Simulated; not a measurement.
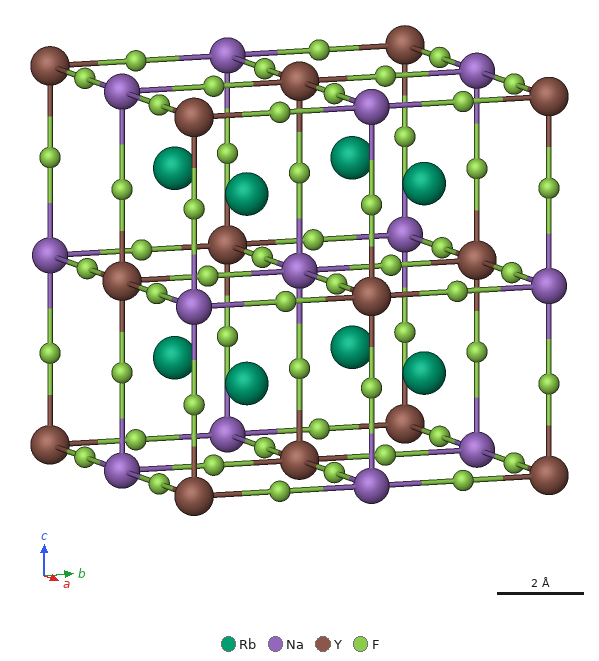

Phonons of solid Rb$_{2}$NaYF$_{6}$, at the zone centre. The picture is a ball-and-stick view of the conventional cell (4 times the calculation's cell), seen slightly off an axis. Lengths and directions refer to the drawn axes. Only the shorter bonds are drawn.

These are results of DFT PBE, scalar-relativistic, plane waves, PAW, not measurements.

The input:
```yaml
crystal:
  lattice:
    - [0.0, 4.5023761834, 4.5023761834]
    - [4.5023761834, 0.0, 4.5023761834]
    - [4.5023761834, 4.5023761834, 0.0]
  atoms:
    - { symbol: Rb, position: [0.25, 0.25, 0.25] }
    - { symbol: Rb, position: [0.75, 0.75, 0.75] }
    - { symbol: Na, position: [0.5, 0.5, 0.5] }
    - { symbol: "Y", position: [0.0, 0.0, 0.0] }
    - { symbol: F, position: [0.7581989008, 0.2418010992, 0.2418010992] }
    - { symbol: F, position: [0.2418010992, 0.7581989008, 0.2418010992] }
    - { symbol: F, position: [0.2418010992, 0.7581989008, 0.7581989008] }
    - { symbol: F, position: [0.7581989008, 0.2418010992, 0.7581989008] }
    - { symbol: F, position: [0.2418010992, 0.2418010992, 0.7581989008] }
    - { symbol: F, position: [0.7581989008, 0.7581989008, 0.2418010992] }
basis:
  ecutwfc: 420
kpoints:
  mp_grid: { grid: [6, 6, 6] }
hamiltonian:
  xc: pbe
scf:
  occupations: { method: gaussian, width: 0.05 }
output:
  eigenvalues: true
phonons:
  method: fd
  supercell: [1, 1, 1]
  amplitude: 0.02
  eigenvectors: true
  dielectric: false
```

Launched with:
```bash
dft run input.yaml --threads 2 --pin off --max-ram 5120MiB --backend cpu --events-out ev --progress --plain --runs-dir out
```

Frequencies are those without the non-analytic (LO–TO) term.

Q: List the optical modes.

A: The calculation's cell holds 10 atoms, so there are 27 optical modes, in 10 levels. The optical modes span T₁g + 2T₂g + 4T₁u + T₂u + E_g + A₁g. One level is unstable (imaginary frequency).

```
level  symmetry  frequency (cm⁻¹)         activity
    1       T₁g               49i           silent
    2       T₂g                56     Raman-active
    3       T₁u                57  infrared-active
    4       T₂u                96           silent
    5       T₁u               172  infrared-active
    6       T₂g               197     Raman-active
    7       T₁u               210  infrared-active
    8       E_g               366     Raman-active
    9       T₁u               393  infrared-active
   10       A₁g               473     Raman-active
```

The modes drawn as arrows (one member of each degenerate set), 6 of the levels:

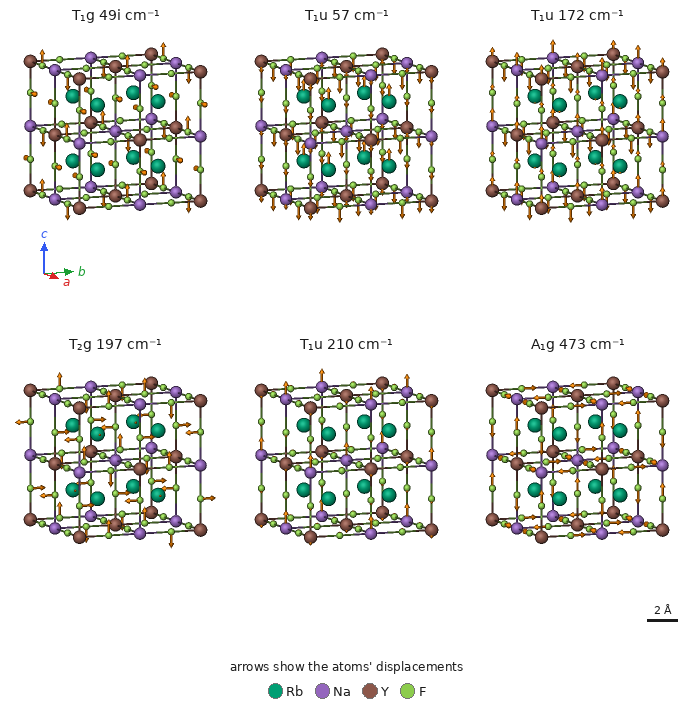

Timing: the PBE phonon run behind this took 94 s of wall time on 2 threads of Arm Neoverse V1, with a peak memory of 0.77 GiB. The host was shared with other jobs. The program was a development build.
